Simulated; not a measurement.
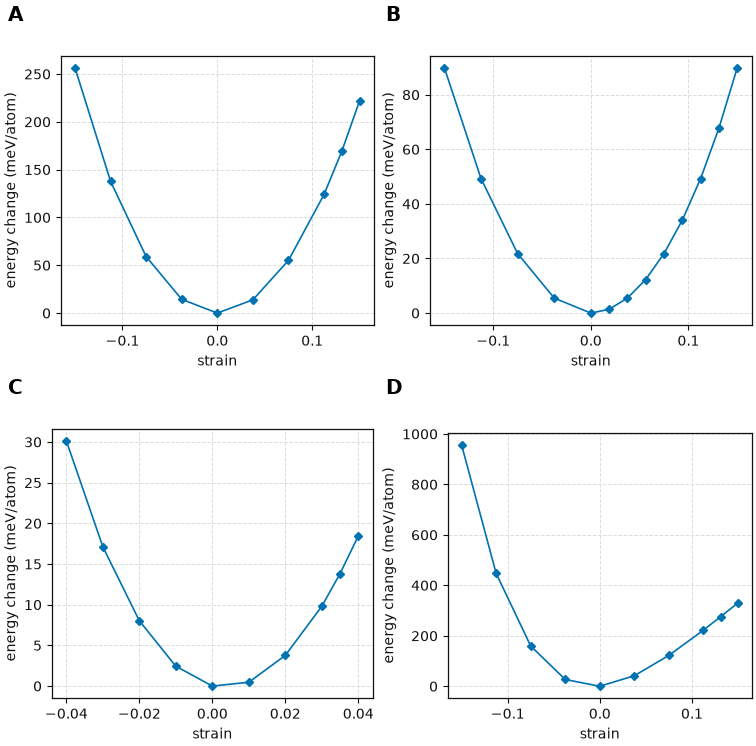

Each panel shows the energy change against strain for one of these solids: Al, Im-3m (No. 229), 16.1 Å³/atom, strain pattern [1, 1, 0, 0, 0, 0]; Ir, P6_3/mmc (No. 194), 14.6 Å³/atom, strain pattern [0, 0, 0, 0, 1, 0]; MgO₂, R-3m (No. 166), 10.4 Å³/atom, strain pattern [1, -1, 0, 0, 0, 0]; WC, Fm-3m (No. 225), 10.5 Å³/atom, strain pattern [1, 0, 0, 0, 0, 0].

Method: homogeneous strain of a crystal along one Voigt pattern with engineering shear, fractional coordinates fixed, by plane-wave density functional theory with PAW datasets, free energies less that of the undisturbed cell; scalar-relativistic. Level: r2SCAN, no spin polarisation.

> Match the panels to the solids.

A is MgO₂ (energy change from 0 meV/atom to 256 meV/atom); B is Ir (energy change from 0.00 meV/atom to 89.83 meV/atom); C is Al (energy change from 0.00 meV/atom to 30.13 meV/atom); D is WC (energy change from 0 meV/atom to 956 meV/atom).

For Al, limits of the calculation: reference crystal is not relaxed.

For Ir, limits of the calculation: reference crystal is not relaxed.

For MgO₂, limits of the calculation: reference crystal is not relaxed.

For WC, limits of the calculation: reference crystal is not relaxed.

Time and hardware: 39 of the runs behind this (r2SCAN single point) took 4.4 to 65 s of wall time each (median 28 s), on one thread of various AMD EPYC and Intel Xeon processors. Launch command: `dft run input.yaml --threads 1 --pin off --max-ram 2560MiB --backend cpu --events-out ev --progress --plain --runs-dir out`. The hosts were shared with other jobs. The program was a development build.
